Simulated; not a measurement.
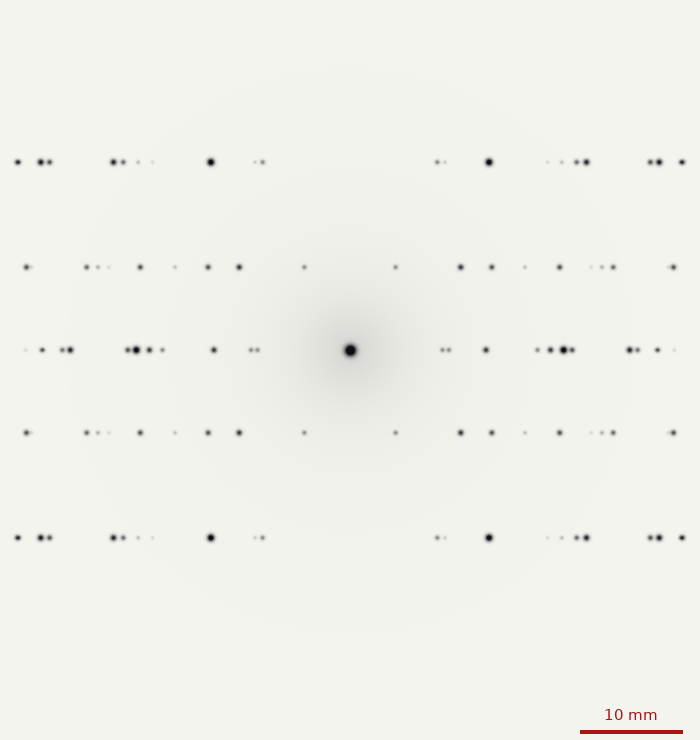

Simulated X-ray rotation photograph: Cu Kα radiation (λ = 1.5418 Å), cylindrical film of radius 30.0 mm unrolled, rotation axis vertical and normal to the beam, kinematic intensities without Lorentz or polarisation factors, the film spanning ±63° about the beam; spots down to d = 1.40 Å.

What lattice repeat along the rotation axis do the layer lines give?

The first layer line lies 8.2 mm from the equator, so tan ν = 0.272, sin ν = 0.263 and the period is λ/sin ν = 5.87 Å. Further lines follow at 18.5 mm.

The crystal is K₂TiF₆, space group P-3m1 (No. 164), a = 5.87 Å, c = 4.77 Å (hexagonal axes). Structure: the end point of a relaxation with DFT, PAW plane waves, pbe+U.

About which axis was it rotated?

About [100] (or an equivalent direction), whose length in the conventional cell is 5.870 Å.

The run behind this (9 atoms in its input) took 66 s on 2 threads of Arm Neoverse V1. The command was `dft run input.yaml --threads 2 --pin off --max-ram 4096MiB --backend cpu --events-out ev --progress --plain --runs-dir out`. The host was shared, and the program was a development build.
